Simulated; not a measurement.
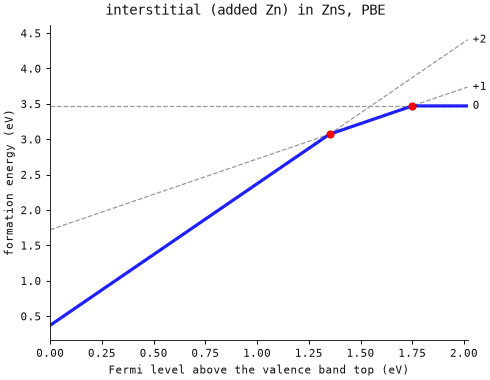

The picture above shows the formation energy of each charge state against the Fermi level for interstitial (added Zn) in ZnS. The thick line follows the lowest charge state; the axis spans the host's computed gap.

Cell as given: a = 3.848 Å, b = 3.848 Å, c = 3.848 Å, α = 60.00°, β = 60.00°, γ = 60.00°; 2 atoms.

Calculation: charge states of a point defect in a periodic supercell, each relaxed, energies over the elements' standard states with the Fermi level at the host's valence band top, point-charge and potential alignment terms added, no band filling term, levels over that top; plane waves with PAW datasets; energies extrapolated to zero smearing. Level: PBE, allowed.

```
                   setting                                                  value
   host atoms in supercell                                                     32
               wave cutoff                                                 420 eV
                    k mesh                                                  2×2×2
               occupations                                               Gaussian
            smearing width                                                0.01 eV
                   k shift                           (0.5, 0.5, 0.5) (mesh steps)
        start displacement                                                    0 Å
               defect kind                                           interstitial
             added element                                                     Zn
              defect place  (0.75, 0.75, 0.75) (fraction of the host cell vector)
                  host gap                                               2.018 eV
static dielectric xx yy zz                                     (9.37, 9.37, 9.37)
```

**Where do the charge transition levels lie?**

The stable charge changes at 1.35 eV (+2/+1) and 1.75 eV (+1/0) above the valence band top.

**Which charge is stable in p-type, intrinsic and n-type conditions?**

Of the charges run, the lowest is +2 at the valence band top, +2 at mid-gap and 0 at the conduction band bottom, 2.02 eV higher.

Note: a crossing between the sampled k points may be missed; charged cell in a neutralising background; coarse k mesh; potential alignment in doubt; small supercell; symmetry that the supercell leaves at the site kept.

The computed values:

```tsv
charge	formation energy with the Fermi level at the valence band top (eV)
+2	0.37
+1	1.72
0	3.47
```

Wall time of the runs: PBE single point (32 atoms), 16 s; PBE relaxation (3 runs, 33 atoms), 57 s to 2 min each. They ran on 4 threads of Arm Neoverse V1. Launch command: `dft run input.yaml --threads 4 --pin off --max-ram 6144MiB --backend cpu --events-out ev --progress --plain --runs-dir out`. The times give a sense of scale, and aren't a controlled comparison. The machines were shared with other jobs. The program was a development build.
